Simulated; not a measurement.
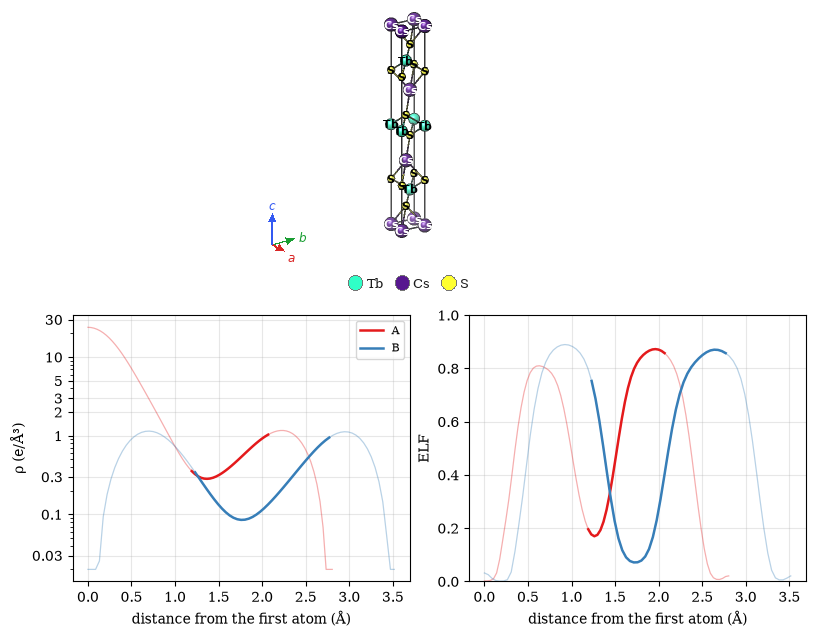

Figure 1: CsTbS2. Valence electron density and ELF along straight lines between neighbouring atoms. Thin, pale parts lie inside the atomic spheres. The structure is drawn too.

Space group R-3m; a cell that goes back to a database of computed crystals (as listed there, or changed since), not necessarily the ambient phase; the SCF solution may not be the lowest one; no Hubbard U on the f states and no spin–orbit coupling; the program warned that an open shell was started evenly filled; spin-polarised.

Method: Kohn-Sham DFT of a periodic cell, PBE, built-in PAW.

In a PAW calculation such maps are meaningful between the atoms, not at the nuclei.

### Which curve belongs to which contact (Cs–S and Tb–S)? The first atom named is at distance zero.

Curve A: Tb–S (2.80 Å): the density is about 0.29 e/Å³ at the midpoint; the ELF peaks at about 0.85 in the valence shell of S, 0.8 Å from its nucleus, and drops to about 0.15 between the two atoms (no localised pair shows between them). Curve B: Cs–S (3.52 Å): ρ at the midpoint is about 0.09 e/Å³; the ELF is about 0.05 at the midpoint (a largely ionic contact).

The PBE single point behind this (4 atoms in its input) needed 32 s on 2 threads of Arm Neoverse V2, with a peak memory of 0.59 GiB. The command was `dft run input.yaml --threads 2 --pin off --max-ram 5120MiB --backend cpu --events-out ev --progress --plain --runs-dir out`. The host was shared, so the time is rough. The program was a development build.
